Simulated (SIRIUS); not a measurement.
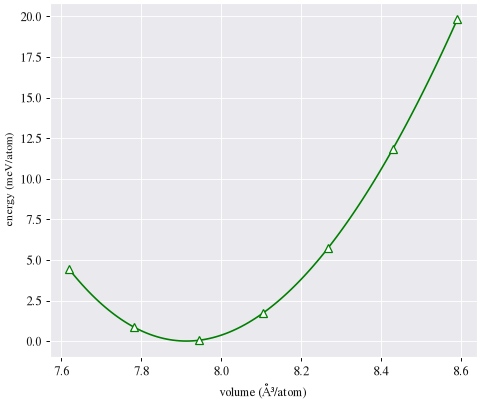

Plotted: energy against volume for Be, space group P6_3/mmc (No. 194).

Structure:
```
Be
1.0
     2.28530    0.00000    0.00000
    -1.14265    1.97913    0.00000
     0.00000    0.00000    3.58420
Be
2
Direct
  0.66667 0.33333 0.75000
  0.33333 0.66667 0.25000
```

How it was computed, with SIRIUS 7.12.0: all-electron LAPW DFT, no spin polarisation; energies at scaled volumes of the given cell, shape and fractions fixed, counted from the fit's minimum, third-order Birch-Murnaghan fit. Level: PBE.

- k mesh: 13×13×8
- occupations: Fermi–Dirac
- smearing width: 0.05 eV
- potentials: all electron FP LAPW
- program settings: basis apw+lo standard, gk cutoff 3.42 1/bohr, pw cutoff 20 1/bohr

This calculation gives: equilibrium volume 7.91 Å³/atom and bulk modulus 123 GPa.

Now the level changes from PBE to RPBE. How do these quantities change?

The equilibrium volume rises from 7.91 to 8.12 Å³/atom (+2.7 %) and the bulk modulus falls from 123 to 118 GPa (−4.1 %).

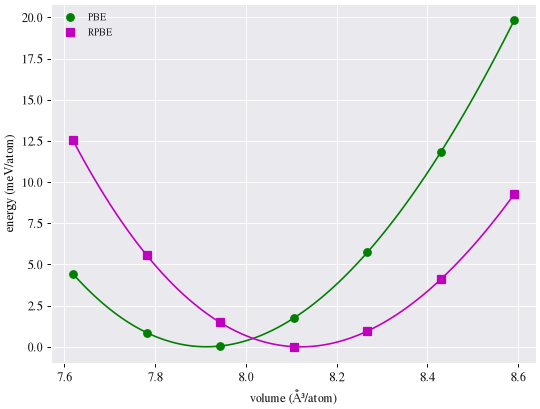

The two results together.

For both, limits of the calculation: the atomic fractions, and in a volume scan the shape, are frozen while scaling, which makes layered, chain and framework solids too stiff.

V0 and the bulk modulus come from third-order Birch–Murnaghan fits.

Wall times with 2 atoms in the input: RPBE equation of state, 2.2 min; PBE equation of state, 2.2 min. They ran on one thread of Arm Neoverse V1. The times give a sense of scale, and aren't a controlled comparison. The hosts were shared with other jobs, which can slow a run.
